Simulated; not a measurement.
A series of calculations on La2O3

Part 1: Relaxation

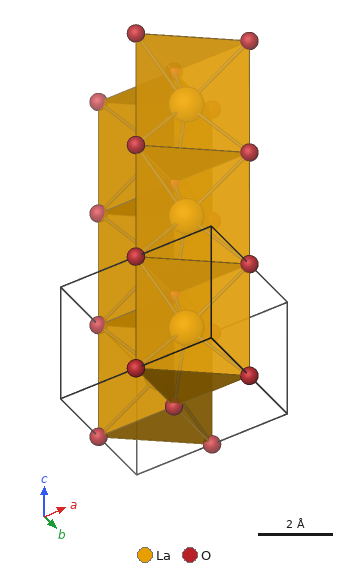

This is the input geometry for a relaxation of crystalline La2O3 (built on the La2O3-type type). A polyhedral model of the cell of the calculation, repeated 1 × 1 × 3 with one cell outlined, seen from a free direction.

Case: volume × 0.980.

Method: DFT r2SCAN, scalar-relativistic, plane waves, PAW.

The input:
```yaml
crystal:
  lattice:
    - [6.3134593095, 0.0, 0.0]
    - [-3.1567296547, 5.4676161478, 0.0]
    - [0.0, 0.0, 3.2552069258]
  atoms:
    - { symbol: La, position: [0.3333333333, 0.6666666667, 0.4996304117] }
    - { symbol: La, position: [0.6666666667, 0.3333333333, 0.5003695883] }
    - { symbol: O, position: [0.5, 0.5, 0.0] }
    - { symbol: O, position: [0.5, 0.0, 0.0] }
    - { symbol: O, position: [0.0, 0.5, 0.0] }
basis:
  ecutwfc: 500
  ecutrho_ratio: 4
kpoints:
  mp_grid: { grid: [4, 4, 8] }
hamiltonian:
  xc: r2scan
scf:
  occupations: { method: gaussian, width: 0.05 }
output:
  forces: true
  stress: true
  eigenvalues: true
relax:
  f_tol: 0.01
  max_steps: 40
  cell: { stress_tol: 0.1, fix: [volume] }
```

Launched with:
```bash
dft run input.yaml --threads 4 --pin off --max-ram 8192MiB --backend cpu --events-out ev --progress --plain --runs-dir out
```

Where does the relaxation end?

Over 1 accepted move (3 points after the start) the energy falls by 0.4 meV per atom. Largest force component: 0.0037 eV/Å at the start, 0.0031 eV/Å at the end. The pressure goes from 2.10 to 1.87 GPa. The line search rejected the trial step at point 1 of the run, counted from 0. The SCF was repeated once at an unchanged geometry on a basis and grid sized afresh for the cell, which shifted the energy by less than 0.05 meV per atom at most. The atoms keep their places relative to the cell (all moves are under 0.005 Å). The drawn cell changes at constant volume: a = b 6.313 → 6.300 Å (−0.2 %), c 3.255 → 3.269 Å (+0.4 %). Among the contacts that change: La1–La1 3.255 → 3.269 Å. Cost: 9.9 s on 4 threads of Intel(R) Xeon(R) CPU @ 2.80GHz (Skylake/Cascade Lake), with other jobs on the host, peak memory 0.77 GiB.

Step by step:

```csv
step,"E − E(0), meV/atom","largest force component, eV/Å","pressure, GPa",note
0,0.00,0.0037,2.10,
1,2.16,0.0021,1.25,rejected
2,-0.35,0.0031,1.87,
3,-0.35,0.0031,1.87,"same geometry, new basis"
```

Part 2: Relaxation

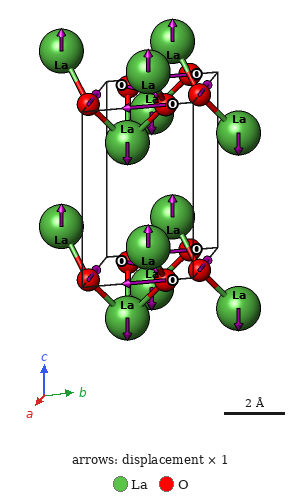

This is a relaxation of solid La2O3 (built on the La2O3-type type) (coarse preliminary run). The starting structure is drawn; purple arrows show the displacements (the part carried along by the change of the cell is left out), at their true length.

A ball-and-stick model of the cell of the calculation, seen slightly off an axis.

Level of theory: DFT PBE, scalar-relativistic, plane waves, PAW. Settings: plane-wave cutoff 420 eV; k-point mesh 6 × 6 × 4; occupations gaussian; smearing width 0.05 eV; no spin polarisation; cell and atoms relaxed; force threshold 0.03 eV/Å; at most 60 steps.

**What happened in the run?**

The largest moves relative to the cell, 1.59 Å, are those of O atoms. Largest moves by element: O 1.59 Å, La 0.82 Å. The drawn cell changes as follows: a = b 3.943 → 6.366 Å (+61.4 %), c 6.140 → 3.289 Å (−46.4 %); the volume changes by +39.6 %. Some distances before and after: O–O 1.707 → 5.513 Å, La–La 6.140 → 3.289 Å, La–O 4.845 → 2.467 Å, La–O 2.150 → 2.465 Å. New near contacts form: La–O (4.85 → 2.47 Å). Among the angles between lasting bonds that change: La–O–La 125.4° → 180.0°, O–La–O 74.7° → 80.4°. The space group (tolerance 0.01 Å) goes from P321 (No. 150) to P6/mmm (No. 191). After 27 accepted moves (32 points after the start) the energy has fallen by 2728 meV per atom. Largest force component: 7.7 eV/Å at the start, 0.0031 eV/Å at the end. Pressure: 39.56 GPa at the start and 0.06 GPa at the end. The line search rejected the trial steps at points 10, 26 of the run, counted from 0. At 3 points the geometry stayed and the basis and grid were re-selected for the new cell (energy shift of 349 meV per atom at most each time).

Limits of the set-up: without a dispersion correction the spacing of layers or molecules that only dispersion holds together is unreliable.

Part 3: Distortion

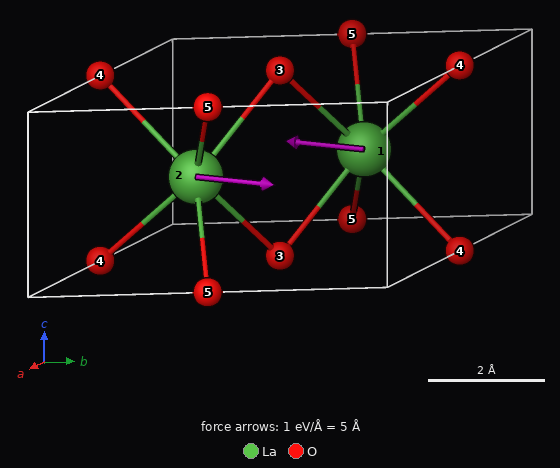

A changed version of crystalline La2O3 (built on the La2O3-type type), with the computed forces as purple arrows. Besides, the cell is strained by −2.0 % along [1 2 0] and none across it (volume −2.0 %). Style: ball-and-stick. Shown: the cell of the calculation, slightly off an axis.

Computed with DFT r2SCAN, scalar-relativistic, plane waves, PAW. Set-up: plane-wave cutoff 500 eV; k-point mesh 4 × 4 × 8; occupations gaussian; smearing width 0.05 eV; no spin polarisation.

Q: Where do the forces point?

A: The atoms keep their fractional coordinates. No relaxation follows. Some distances before and after: La–O 2.460 → 2.432 to 2.454 Å. The space group (tolerance 0.01 Å) goes from P6/mmm (No. 191) to Cmmm (No. 65). It costs 4.1 meV per atom. Pressure: 0.0 GPa before, 1.7 GPa after. The principal stresses (compression positive) are 2.9 GPa along [1 2 0], 1.3 GPa along c, 1.0 GPa along a. The largest forces, 0.3 eV/Å, act on La1 and La2; on La1 it points along [−1 −2 0].
